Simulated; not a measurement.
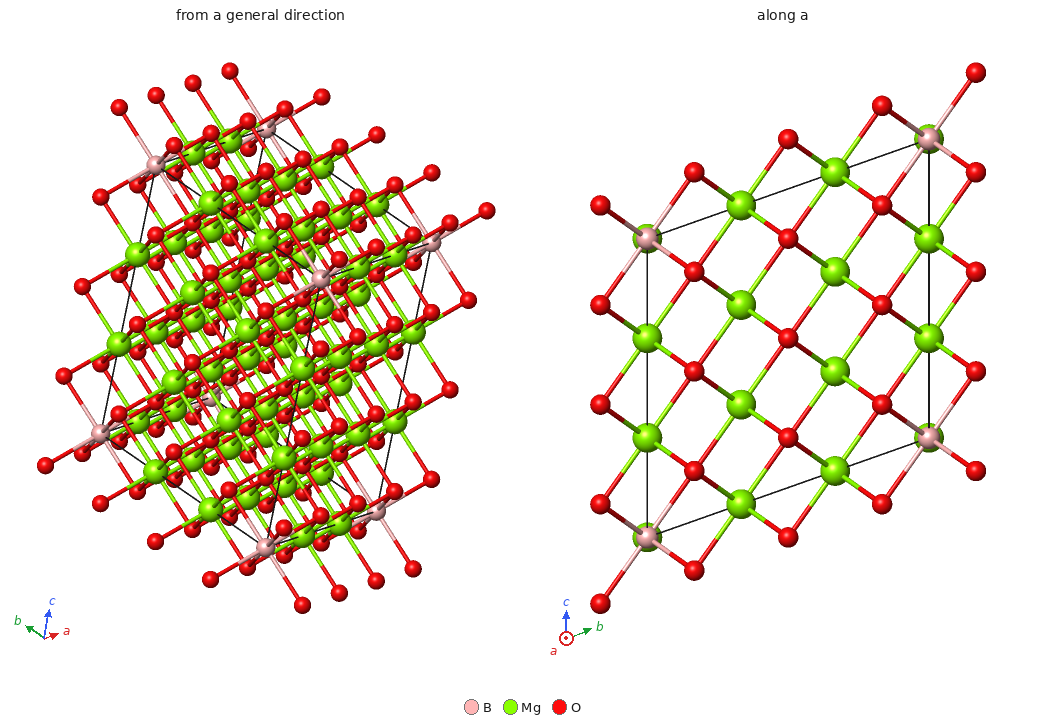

The figure gives a ball-and-stick picture of the atoms, viewed from a general direction and along the a axis. Atoms at the boundary of the simulation cell (the box) are drawn once for each face, edge or corner they touch. Some atoms of the next cells are drawn as well.

The cell is given by a = 8.946 Å, b = 8.946 Å, c = 8.946 Å, α = 60.00°, β = 60.00°, γ = 60.00°.

The composition is Mg$_{26}$BO$_{27}$.

Question: State the lattice type.

Answer: Face-centred cubic.

Question: What is the coordination of B?

Answer: Six O in an octahedral arrangement at about 2.1 Å.

Question: How do the bonded atoms link up through the crystal?

Answer: The bonds build a three-dimensional framework.

The model was built from a structure as deposited in the Crystallography Open Database, repeated into a supercell with a point defect put in. Earlier steps of the study may have refined or changed the cell and positions. A calculation with the program used it as input.

At this level of theory the cell isn't at rest (force components up to 2.2 eV/Å), so its distances can differ from those at equilibrium, the more so the softer the solid.

Timing: the run behind this (54 atoms in its input) needed 38 s of wall time on one thread of Intel Xeon 6975P-C (Granite Rapids). Launch command: `dft run input.yaml --threads 1 --pin off --max-ram 3072MiB --backend cpu --events-out ev --progress --plain --runs-dir out`. The host was shared, so the time is rough. The program was a development build.
